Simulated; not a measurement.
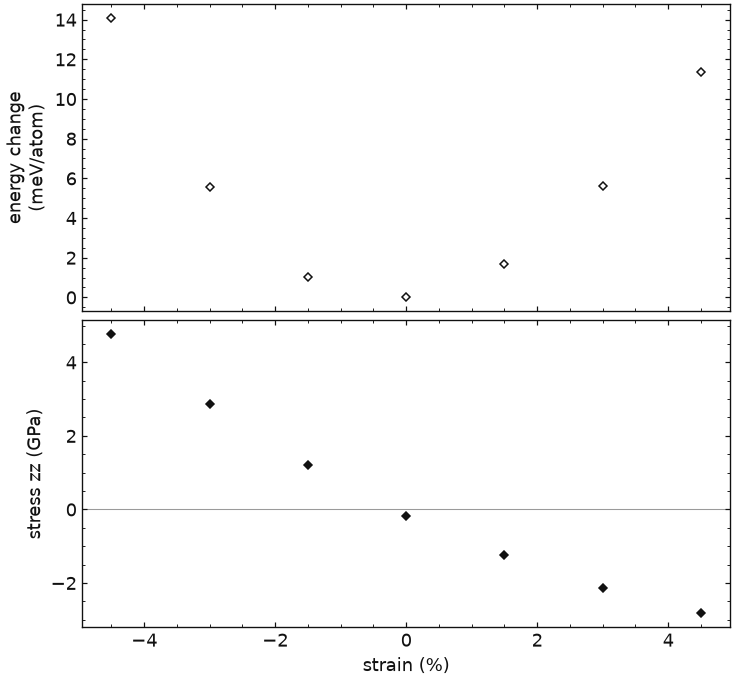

The figure shows the energy change and stress zz against strain for Bi₂Pd, space group I4/mmm (No. 139).

The given structure:
```yaml
crystal:
  lattice:
    - [3.35990, 0.00000, 0.00000]
    - [0.00000, 3.35990, 0.00000]
    - [0.00000, 0.00000, 12.79986]
  atoms:
    - { symbol: Bi, position: [0.00000, 0.00000, 0.36303] }
    - { symbol: Bi, position: [0.50000, 0.50000, 0.13697] }
    - { symbol: Bi, position: [0.50000, 0.50000, 0.86303] }
    - { symbol: Bi, position: [0.00000, 0.00000, 0.63697] }
    - { symbol: Pd, position: [0.00000, 0.00000, 0.00000] }
    - { symbol: Pd, position: [0.50000, 0.50000, 0.50000] }
```

Computed with an electronic-structure code: energy, stress and cell of a relaxed crystal along a series of strains, atoms and what the cell freedom names relaxed within the symmetry; stress is positive in compression; plane waves with PAW datasets, Γ-centred k mesh; energies extrapolated to zero smearing. Level: PBEsol, no spin polarisation.

wave cutoff 420 eV; k mesh 10×10×4; occupations Gaussian; smearing width 0.1 eV; strain kind stretch along c with a and b held; cell freedom cell held, only c stretched.

> Is the starting structure at a minimum along this coordinate?

Yes: the energy rises on both sides of the starting structure, which is therefore a minimum along this path.

> How does the stress zz vary with strain?

It falls from 4.76 GPa at strain −4.5 % to −2.83 GPa at 4.5 %, and changes sign near −0.2 %.

Limits of the calculation: given cell holds a small stress on this mesh.

Wall times with 6 atoms in the input: PBEsol single point, 23 s; PBEsol relaxation (6 runs), 73 to 99 s each. They ran on one thread of Arm Neoverse V1. Launch command: `dft run input.yaml --threads 1 --pin off --max-ram 2560MiB --backend cpu --events-out ev --progress --plain --runs-dir out`. Each time covers all that its run computed. The hosts were shared, and the program was a development build.
